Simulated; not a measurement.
## Geometry relaxation of HfGa15P16 (charge +1) (part 2 of 2)

The same run, continued: HfGa15P16 (defect cell, 32 atoms in the cell, total charge +1); DFT PBEsol, scalar-relativistic, plane waves, PAW, no spin polarisation; cutoff 420 eV, 2×2×2 k-mesh, Gaussian smearing of 0.02 eV. The structure derives from a Materials Project entry. It belongs to a series of runs on one base structure; here: Hf_Ga, charge +1, atoms relaxed at the host's cell.

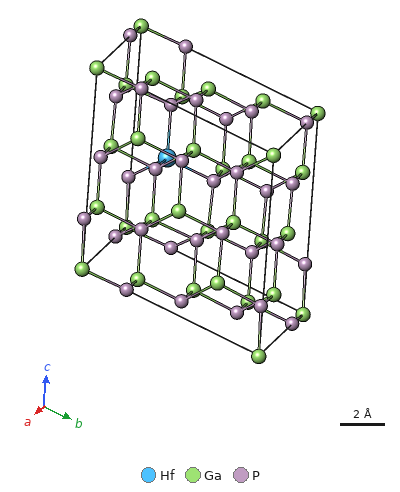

Figure 1. The geometry at step 2 of the log (ball-and-stick view of the cell of the calculation, seen slightly off an axis).

## Log, continued
```
--- Forces (eV/Å), atoms counted from 1 ---
  atom   1  Hf    -0.00000000    -0.00000000     0.00000000
  atom   2  Ga    -0.00083442     0.00039221    -0.00039221
  atom   3  Ga    -0.00039221     0.00083442    -0.00039221
  atom   4  Ga    -0.00000000    -0.00000000     0.00000000
  atom   5  Ga     0.00039221    -0.00039221    -0.00083442
  atom   6  Ga    -0.00000000     0.00000000    -0.00000000
  atom   7  Ga    -0.00083442    -0.00039221     0.00039221
  atom   8  Ga     0.00039221    -0.00083442    -0.00039221
  atom   9  Ga     0.00083442    -0.00039221    -0.00039221
  atom  10  Ga     0.00039221     0.00083442     0.00039221
  atom  11  Ga    -0.00039221    -0.00039221     0.00083442
  atom  12  Ga    -0.00000000    -0.00000000     0.00000000
  atom  13  Ga     0.00039221     0.00039221     0.00083442
  atom  14  Ga     0.00083442     0.00039221     0.00039221
  atom  15  Ga    -0.00039221    -0.00083442     0.00039221
  atom  16  Ga    -0.00039221     0.00039221    -0.00083442
  atom  17  P      0.00271875    -0.00271875    -0.00271875
  atom  18  P      0.00138633     0.00030659     0.00138633
  atom  19  P     -0.00030659    -0.00138633     0.00138633
  atom  20  P      0.00030659    -0.00138633    -0.00138633
  atom  21  P     -0.00271875     0.00271875    -0.00271875
  atom  22  P      0.00138633    -0.00030659    -0.00138633
  atom  23  P      0.00138633     0.00138633     0.00030659
  atom  24  P     -0.00271875    -0.00271875     0.00271875
  atom  25  P      0.00271875     0.00271875     0.00271875
  atom  26  P     -0.00138633    -0.00138633     0.00030659
  atom  27  P     -0.00030659     0.00138633    -0.00138633
  atom  28  P      0.00138633    -0.00138633    -0.00030659
  atom  29  P     -0.00138633     0.00030659    -0.00138633
  atom  30  P      0.00030659     0.00138633     0.00138633
  atom  31  P     -0.00138633    -0.00030659     0.00138633
  atom  32  P     -0.00138633     0.00138633    -0.00030659
  max |Σ_I F_I| component: 2.17e-18 eV/Å
--- Charged-cell corrections in eV (Makov–Payne, q = +1.000 e, ε = 12.621) ---
  F (periodic)     = -83607.226423  (uncorrected; the corrections below are reported, never added to it)
  E_corr1          = +0.190868  (monopole, q²α_M/2εL)
  F Makov-Payne    = -83607.035556  (F + E_corr1; no measured alignment; for a localised charge, not one spread in a band: unchecked)
  no potential alignment in this run, which stands beside a crystal: run the host's input off dft write-host-input, and read the two finished runs by dft place-levels (neither reads a slab, a wire or a sheet, whose cell leaves a vacuum)
--- Band table (eV) ---
  k-point 0: bands = ["-54.6882", "-23.3996", "-23.3996", "-23.3996", "-7.1520", "-7.1477", "-7.1477", "-7.1477", "-7.1431", "-7.1431", "-7.1431", "-7.1421", "-7.1421", "-7.1310", "-7.1310", "-7.1310", "-7.0885", "-7.0874", "-7.0874", "-7.0874", "-7.0374", "-7.0374", "-7.0374", "-7.0358", "-7.0358", "-7.0358", "-7.0353", "-7.0353", "-7.0222", "-7.0222", "-7.0181", "-7.0181", "-7.0181", "-7.0135", "-7.0135", "-7.0135", "-7.0083", "-7.0083", "-7.0083", "-7.0081",
      "-6.9802", "-6.9791", "-6.9791", "-6.9791", "-6.9704", "-6.9704", "-6.9692", "-6.9692", "-6.9692", "-6.9672", "-6.9672", "-6.9672", "-6.9634", "-6.9634", "-6.9634", "-6.9604", "-6.9604", "-6.9568", "-6.9568", "-6.9568", "-6.9496", "-6.9446", "-6.9446", "-6.9446", "-6.9434", "-6.9419", "-6.9419", "-6.9419", "-6.9385", "-6.9385", "-6.9384", "-6.9384", "-6.9384", "-6.8783", "-6.8783", "-6.8783", "-6.8750", "-6.8750", "-6.8750", "-4.6715",
      "-4.6715", "-4.6715", "-4.6691", "-4.6479", "-4.6479", "-4.6479", "-4.2908", "-4.2908", "-4.2908", "-4.0454", "-2.6480", "-2.6480", "-2.6480", "-2.6453", "-2.6453", "-2.6453", "-2.6400", "-2.6400", "-2.5731", "-2.5731", "-2.5731", "-2.1968", "1.2618", "1.2618", "1.2760", "1.2760", "1.2760", "1.2826", "1.2826", "1.2826", "1.4065", "1.4065", "1.4065", "2.6978", "3.5225", "3.5225", "3.5225", "3.8333", "4.0749", "4.0749",
      "4.1354", "4.1354", "4.1354", "4.1572", "4.1572", "4.1572", "4.4762", "4.4762", "4.4762", "4.9858", "5.3493", "5.3493", "5.3809", "5.4017", "5.4017", "5.4017", "5.4712", "5.4712", "5.4712", "5.5897", "5.5897", "5.5897", "6.6093", "6.6093", "6.6093", "6.7546", "6.7546", "6.8268", "6.8268", "6.8268", "8.5751", "8.5751", "9.3899", "9.3899", "9.3899", "9.6432", "9.6676", "9.6676", "9.6676", "9.8357",
      "9.8357", "9.8357", "9.9255", "9.9255", "9.9255", "11.0334", "11.0334", "11.0973", "11.1613", "11.1613", "11.1613", "12.1830", "12.1830", "12.1830", "12.2866", "12.2866", "12.2959", "12.2959", "12.2959", "12.5117", "12.5117", "12.5117"]
  k-point 1: bands = ["-54.6882", "-23.3996", "-23.3996", "-23.3996", "-7.1568", "-7.1568", "-7.1546", "-7.1440", "-7.1419", "-7.1403", "-7.1395", "-7.1395", "-7.1290", "-7.1276", "-7.1262", "-7.1262", "-7.1133", "-7.0939", "-7.0939", "-7.0649", "-7.0424", "-7.0424", "-7.0374", "-7.0359", "-7.0321", "-7.0321", "-7.0286", "-7.0282", "-7.0278", "-7.0278", "-7.0262", "-7.0236", "-7.0234", "-7.0234", "-7.0193", "-7.0073", "-7.0044", "-7.0027", "-7.0027", "-6.9935",
      "-6.9843", "-6.9816", "-6.9795", "-6.9795", "-6.9788", "-6.9748", "-6.9748", "-6.9733", "-6.9685", "-6.9685", "-6.9666", "-6.9605", "-6.9598", "-6.9598", "-6.9589", "-6.9574", "-6.9545", "-6.9535", "-6.9535", "-6.9510", "-6.9497", "-6.9495", "-6.9495", "-6.9461", "-6.9461", "-6.9440", "-6.9429", "-6.9396", "-6.9395", "-6.9395", "-6.9385", "-6.9385", "-6.9355", "-6.8794", "-6.8786", "-6.8782", "-6.8754", "-6.8749", "-6.8745", "-4.7830",
      "-4.6710", "-4.6710", "-4.6703", "-4.6479", "-4.6479", "-4.6479", "-4.6311", "-3.8056", "-3.7857", "-3.7857", "-3.5953", "-3.0811", "-3.0477", "-3.0477", "-2.9381", "-2.7507", "-2.3687", "-2.3588", "-2.3588", "-2.1730", "-1.9654", "-1.9654", "0.7395", "0.8569", "1.1986", "1.2053", "1.2053", "1.2404", "1.3247", "1.3247", "1.3332", "1.7023", "2.4200", "3.0635", "3.0635", "3.1049", "3.4716", "3.5430", "3.6489", "3.6489",
      "3.9345", "4.2140", "4.3969", "4.3969", "4.4361", "4.8993", "4.8993", "4.9743", "4.9987", "5.0386", "5.0386", "5.0789", "5.1012", "5.1331", "5.1331", "5.2386", "5.3965", "5.3965", "5.6205", "6.0548", "6.0741", "6.1243", "6.1731", "6.1731", "6.2391", "6.3042", "6.3750", "6.3750", "6.8002", "6.8002", "8.5906", "8.9273", "9.0686", "9.4414", "9.4414", "9.5950", "10.1082", "10.1248", "10.1248", "10.3147",
      "10.5071", "10.5071", "10.5301", "10.5755", "10.7960", "10.8259", "10.9387", "10.9740", "10.9740", "11.0912", "11.3934", "11.5075", "11.5280", "11.5427", "11.5427", "11.6826", "11.8644", "11.8644", "12.2301", "12.2301", "12.2453", "12.4036"]
--- Relaxed structure (3 steps of the walk, 3 accepted, 0 SCFs on fresh bases) ---
  F+E_penalty+E_count = -83607.22642347 eV   max|allowed force component| = 2.719e-3 eV/Å
  atoms:
    - { symbol: Hf, position: [0.24999999999999997, 0.24999999999999997, 0.49999999999999994] }
    - { symbol: Ga, position: [-0.005056118417180837, 0.5012004208297264, 0.49999999999999994] }
    - { symbol: Ga, position: [-0.005056118417180816, 0.25, 0.7512004208297264] }
    - { symbol: Ga, position: [0.75, 0.75, 0.49999999999999994] }
    - { symbol: Ga, position: [0.7562565392469072, 0.5050561184171807, 0.7550561184171808] }
    - { symbol: Ga, position: [0.75, 0.24999999999999994, 0.0] }
    - { symbol: Ga, position: [0.5012004208297264, -0.005056118417180837, 0.49999999999999994] }
    - { symbol: Ga, position: [0.5050561184171807, 0.7562565392469072, 0.7550561184171808] }
    - { symbol: Ga, position: [0.5050561184171808, 0.5050561184171808, 0.0062565392469072995] }
    - { symbol: Ga, position: [0.5012004208297264, 0.24999999999999994, 0.24494388158281913] }
    - { symbol: Ga, position: [0.25, -0.005056118417180816, 0.7512004208297264] }
    - { symbol: Ga, position: [0.24999999999999994, 0.75, 0.0] }
    - { symbol: Ga, position: [0.24999999999999994, 0.5012004208297264, 0.24494388158281913] }
    - { symbol: Ga, position: [-0.0012004208297265002, -0.0012004208297265002, -0.0062565392469072995] }
    - { symbol: Ga, position: [-0.0012004208297265173, 0.7437434607530926, 0.24879957917027348] }
    - { symbol: Ga, position: [0.7437434607530926, -0.0012004208297265173, 0.24879957917027348] }
    - { symbol: P, position: [-0.013211848745262156, -0.013211848745262156, 0.23678815125473784] }
    - { symbol: P, position: [0.7507430593623872, 0.24999999999999992, 0.24888898404675183] }
    - { symbol: P, position: [0.7507430593623872, -0.0011110159532483344, 0.5] }
    - { symbol: P, position: [0.5011110159532481, 0.5011110159532481, 0.2518540753156354] }
    - { symbol: P, position: [0.5132118487452622, 0.24999999999999997, 0.5] }
    - { symbol: P, position: [0.5011110159532481, 0.0018540753156354173, 0.751111015953248] }
    - { symbol: P, position: [0.24999999999999992, 0.7507430593623872, 0.24888898404675183] }
    - { symbol: P, position: [0.24999999999999997, 0.5132118487452622, 0.5] }
    - { symbol: P, position: [0.25, 0.25, 0.7632118487452622] }
    - { symbol: P, position: [0.25, -0.0011110159532482927, 0.0007430593623871384] }
    - { symbol: P, position: [-0.0011110159532483344, 0.7507430593623872, 0.5] }
    - { symbol: P, position: [0.0018540753156354173, 0.5011110159532481, 0.751111015953248] }
    - { symbol: P, position: [-0.0011110159532482927, 0.25, 0.0007430593623871384] }
    - { symbol: P, position: [0.7492569406376127, 0.7492569406376127, 0.7481459246843645] }
    - { symbol: P, position: [0.7492569406376127, 0.49814592468436447, -0.0007430593623872217] }
    - { symbol: P, position: [0.49814592468436447, 0.7492569406376127, -0.0007430593623872217] }
```

## Trajectory as extended XYZ (Å, eV, eV/Å), 3 frames, from step=1 to step=3
```
32
Lattice="-5.4384 5.4384 -5.4384 -5.4384 -5.4384 5.4384 5.4384 5.4384 5.4384" Properties=species:S:1:pos:R:3:forces:R:3 step=1 energy=-83607.21028
Hf    0.0000    2.7192    2.7192    0.0000   0.0000   0.0000
Ga    0.0049   -0.0291    5.4676    0.1333  -0.0624   0.0624
Ga    2.7483    2.7143    5.4676    0.0624  -0.1333   0.0624
Ga   -5.4384    2.7192    2.7192    0.0000   0.0000   0.0000
Ga   -2.7483    5.4676    2.7241   -0.0624   0.0624   0.1333
Ga   -5.4384    2.7192   -2.7192    0.0000   0.0000   0.0000
Ga    0.0049    5.4676   -0.0291    0.1333   0.0624  -0.0624
Ga   -2.7483    2.7241    5.4676   -0.0624   0.1333   0.0624
Ga   -5.4434    0.0291    0.0291   -0.1333   0.0624   0.0624
Ga   -2.7483    2.7143   -0.0291   -0.0624  -0.1333  -0.0624
Ga    2.7483    5.4676    2.7143    0.0624   0.0624  -0.1333
Ga   -5.4384   -2.7192    2.7192    0.0000   0.0000   0.0000
Ga   -2.7483   -0.0291    2.7143   -0.0624  -0.0624  -0.1333
Ga   -0.0049   -0.0291   -0.0291   -0.1333  -0.0624  -0.0624
Ga   -2.6901   -2.7143    5.4093    0.0624   0.1333  -0.0624
Ga   -2.6901    5.4093   -2.7143    0.0624  -0.0624   0.1333
P     1.4275    1.2917    1.2917    0.0230  -0.0230  -0.0230
P    -4.0912    4.0804   -1.3720    0.0093   0.0513   0.0093
P    -1.3612    6.8104   -1.3720   -0.0513  -0.0093   0.0093
P    -4.0773    1.3720    1.3720    0.0513  -0.0093  -0.0093
P    -1.4275    4.1467    1.2917   -0.0230   0.0230  -0.0230
P     1.3472    6.7965    1.3720    0.0093  -0.0513  -0.0093
P    -4.0912   -1.3720    4.0804    0.0093   0.0093   0.0513
P    -1.4275    1.2917    4.1467   -0.0230  -0.0230   0.0230
P     1.4275    4.1467    4.1467    0.0230   0.0230   0.0230
P    -1.3472    1.3720   -1.3581   -0.0093  -0.0093   0.0513
P    -1.3612   -1.3720    6.8104   -0.0513   0.0093  -0.0093
P     1.3472    1.3720    6.7965    0.0093  -0.0093  -0.0513
P    -1.3472   -1.3581    1.3720   -0.0093   0.0513  -0.0093
P    -4.0773    4.0665    4.0665    0.0513   0.0093   0.0093
P    -6.7857    1.3581   -1.3720   -0.0093  -0.0513   0.0093
P    -6.7857   -1.3720    1.3581   -0.0093   0.0093  -0.0513
32
Lattice="-5.4384 5.4384 -5.4384 -5.4384 -5.4384 5.4384 5.4384 5.4384 5.4384" Properties=species:S:1:pos:R:3:forces:R:3 step=2 energy=-83607.22431
Hf    0.0000    2.7192    2.7192    0.0000   0.0000   0.0000
Ga    0.0154   -0.0333    5.4718    0.0500  -0.0169   0.0169
Ga    2.7526    2.7038    5.4718    0.0169  -0.0500   0.0169
Ga   -5.4384    2.7192    2.7192    0.0000   0.0000   0.0000
Ga   -2.7526    5.4718    2.7347   -0.0169   0.0169   0.0500
Ga   -5.4384    2.7192   -2.7192    0.0000   0.0000   0.0000
Ga    0.0154    5.4718   -0.0333    0.0500   0.0169  -0.0169
Ga   -2.7526    2.7347    5.4718   -0.0169   0.0500   0.0169
Ga   -5.4539    0.0333    0.0333   -0.0500   0.0169   0.0169
Ga   -2.7526    2.7038   -0.0333   -0.0169  -0.0500  -0.0169
Ga    2.7526    5.4718    2.7038    0.0169   0.0169  -0.0500
Ga   -5.4384   -2.7192    2.7192    0.0000   0.0000   0.0000
Ga   -2.7526   -0.0333    2.7038   -0.0169  -0.0169  -0.0500
Ga   -0.0154   -0.0333   -0.0333   -0.0500  -0.0169  -0.0169
Ga   -2.6859   -2.7038    5.4051    0.0169   0.0500  -0.0169
Ga   -2.6859    5.4051   -2.7038    0.0169  -0.0169   0.0500
P     1.4338    1.2855    1.2855   -0.0394   0.0394   0.0394
P    -4.0897    4.0780   -1.3705   -0.0022   0.0213  -0.0022
P    -1.3587    6.8090   -1.3705   -0.0213   0.0022  -0.0022
P    -4.0797    1.3705    1.3705    0.0213   0.0022   0.0022
P    -1.4338    4.1530    1.2855    0.0394  -0.0394   0.0394
P     1.3487    6.7989    1.3705   -0.0022  -0.0213   0.0022
P    -4.0897   -1.3705    4.0780   -0.0022  -0.0022   0.0213
P    -1.4338    1.2855    4.1530    0.0394   0.0394  -0.0394
P     1.4338    4.1530    4.1530   -0.0394  -0.0394  -0.0394
P    -1.3487    1.3705   -1.3605    0.0022   0.0022   0.0213
P    -1.3587   -1.3705    6.8090   -0.0213  -0.0022   0.0022
P     1.3487    1.3705    6.7989   -0.0022   0.0022  -0.0213
P    -1.3487   -1.3605    1.3705    0.0022   0.0213   0.0022
P    -4.0797    4.0679    4.0679    0.0213  -0.0022  -0.0022
P    -6.7872    1.3605   -1.3705    0.0022  -0.0213  -0.0022
P    -6.7872   -1.3705    1.3605    0.0022  -0.0022  -0.0213
32
Lattice="-5.4384 5.4384 -5.4384 -5.4384 -5.4384 5.4384 5.4384 5.4384 5.4384" Properties=species:S:1:pos:R:3:forces:R:3 step=3 energy=-83607.22642
Hf    0.0000    2.7192    2.7192    0.0000   0.0000   0.0000
Ga    0.0210   -0.0340    5.4725   -0.0008   0.0004  -0.0004
Ga    2.7532    2.6983    5.4725   -0.0004   0.0008  -0.0004
Ga   -5.4384    2.7192    2.7192    0.0000   0.0000   0.0000
Ga   -2.7532    5.4725    2.7402    0.0004  -0.0004  -0.0008
Ga   -5.4384    2.7192   -2.7192    0.0000   0.0000   0.0000
Ga    0.0210    5.4725   -0.0340   -0.0008  -0.0004   0.0004
Ga   -2.7532    2.7402    5.4725    0.0004  -0.0008  -0.0004
Ga   -5.4594    0.0340    0.0340    0.0008  -0.0004  -0.0004
Ga   -2.7532    2.6983   -0.0340    0.0004   0.0008   0.0004
Ga    2.7532    5.4725    2.6983   -0.0004  -0.0004   0.0008
Ga   -5.4384   -2.7192    2.7192    0.0000   0.0000   0.0000
Ga   -2.7532   -0.0340    2.6983    0.0004   0.0004   0.0008
Ga   -0.0210   -0.0340   -0.0340    0.0008   0.0004   0.0004
Ga   -2.6852   -2.6983    5.4044   -0.0004  -0.0008   0.0004
Ga   -2.6852    5.4044   -2.6983   -0.0004   0.0004  -0.0008
P     1.4315    1.2878    1.2878    0.0027  -0.0027  -0.0027
P    -4.0889    4.0768   -1.3697    0.0014   0.0003   0.0014
P    -1.3576    6.8081   -1.3697   -0.0003  -0.0014   0.0014
P    -4.0808    1.3697    1.3697    0.0003  -0.0014  -0.0014
P    -1.4315    4.1507    1.2878   -0.0027   0.0027  -0.0027
P     1.3495    6.8001    1.3697    0.0014  -0.0003  -0.0014
P    -4.0889   -1.3697    4.0768    0.0014   0.0014   0.0003
P    -1.4315    1.2878    4.1507   -0.0027  -0.0027   0.0027
P     1.4315    4.1507    4.1507    0.0027   0.0027   0.0027
P    -1.3495    1.3697   -1.3616   -0.0014  -0.0014   0.0003
P    -1.3576   -1.3697    6.8081   -0.0003   0.0014  -0.0014
P     1.3495    1.3697    6.8001    0.0014  -0.0014  -0.0003
P    -1.3495   -1.3616    1.3697   -0.0014   0.0003  -0.0014
P    -4.0808    4.0688    4.0688    0.0003   0.0014   0.0014
P    -6.7880    1.3616   -1.3697   -0.0014  -0.0003   0.0014
P    -6.7880   -1.3697    1.3616   -0.0014   0.0014  -0.0003
```

## Summary

| quantity | value |
| --- | --- |
| outcome | converged |
| electrons treated | 300 |
| free energy | −83607.2264 eV |
| Fermi energy | 7.701 eV |
| gap on the k-point mesh | 1.75 eV |
| final volume | 643.41 Å³ |
| largest force (length of the vector) at the end | 0.005 eV/Å |
| hardware | 8 threads of Arm Neoverse V1, 24 GiB of memory available, shared host |
| wall time | 28 s (CPU time 3.3 min) |
| peak memory | 1.5 GiB |

## Remarks

The cell is charged and computed with a neutralising background, so its energy and pressure depend on the cell and aren't those of a real crystal. Spin–orbit coupling is left out, which matters for Hf.
